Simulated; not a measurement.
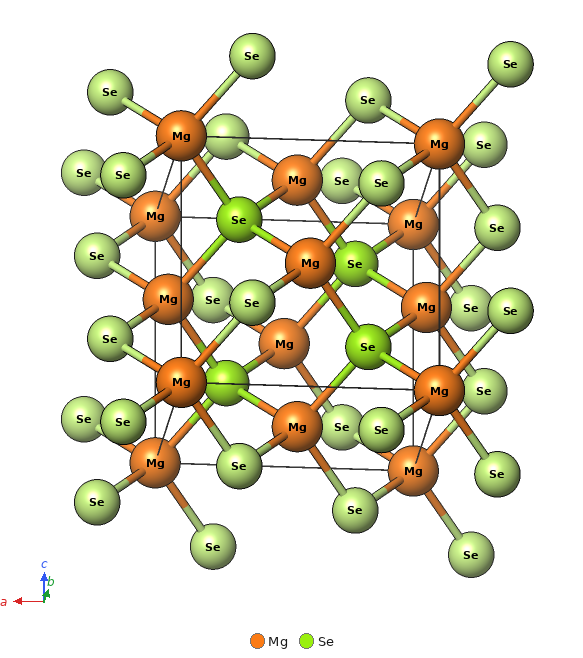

Drawn in the ball-and-stick manner and seen from a general direction. The lines enclose the conventional unit cell; boundary atoms appear with their images. Atoms just outside the outline that bond to atoms inside are added, in fainter colours.

MgSe, space group F-43m (No. 216), a = 5.94 Å, b = 5.94 Å, c = 5.94 Å, α = 90.00°, β = 90.00°, γ = 90.00°.

Results below were computed with DFT PBE, scalar-relativistic, plane waves, PAW; the settings were plane-wave cutoff 420 eV, k-points about 0.23 Å⁻¹ apart, Gaussian smearing of 0.05 eV, no spin polarisation.

Question: How large a gap does the method give, if there is one?

Answer: A semiconductor at this level, with a gap of 2.67 eV on the k-mesh (the true edges may lie between mesh points, so the gap can be somewhat smaller).

Question: Under what pressure is the structure?

Answer: The computed pressure is 1.4 GPa (compressed: it would expand).

The structure comes from a structure listed in the Materials Project. Earlier steps of the study may have refined or changed the cell and positions. It went into a calculation with the program.

Timing: the PBE single point behind this (2 atoms in its input) took 2.2 s of wall time on one thread (processor not recorded). The program was a development build.
